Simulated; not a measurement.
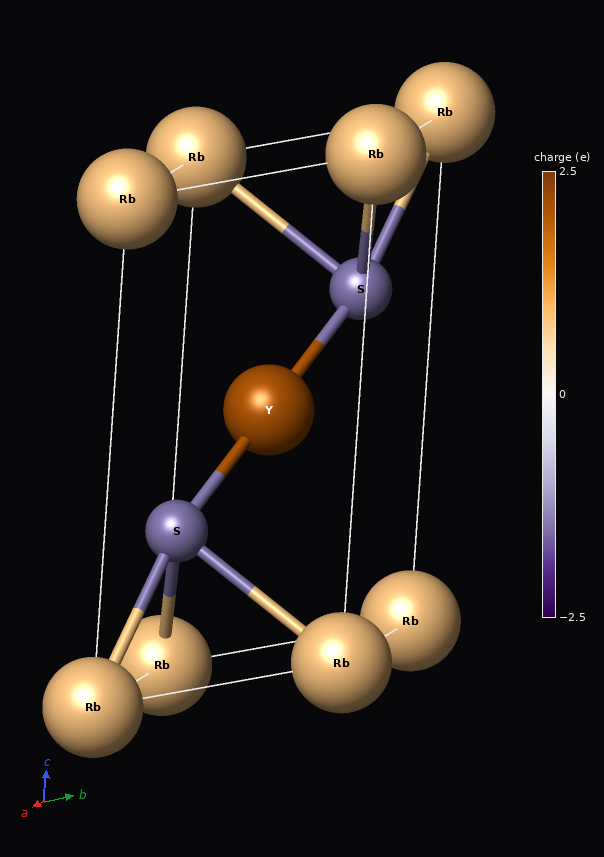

The image is a ball-and-stick drawing of a crystal, viewed slightly off an axis. The edges of the simulation cell are marked. The atoms of this RbYS2 cell are coloured by their Bader charge.

Run with an electronic-structure code, DFT, PAW plane waves, r2SCAN and these settings: plane-wave cutoff 500 eV, a 6×6×6 sampling of the Brillouin zone, Fermi-Dirac smearing of 0.011 eV, no spin polarisation.

### Summarise the charge transfer.

Most positive: Y; most negative: S. Charges: about Rb +0.8 e; Y +2.0 e; S -1.4 e.

The starting point was a measured structure from the Crystallography Open Database, scaled to 98.1 % of the listed volume. Relaxation method: unnamed code, DFT, PAW plane waves, r2SCAN.

Time and hardware: the run behind this (4 atoms in its input) needed 37 s of wall time on 2 threads of Arm Neoverse V2, with a peak memory of 0.67 GiB. The host was shared, so the time is rough. The program was a development build.
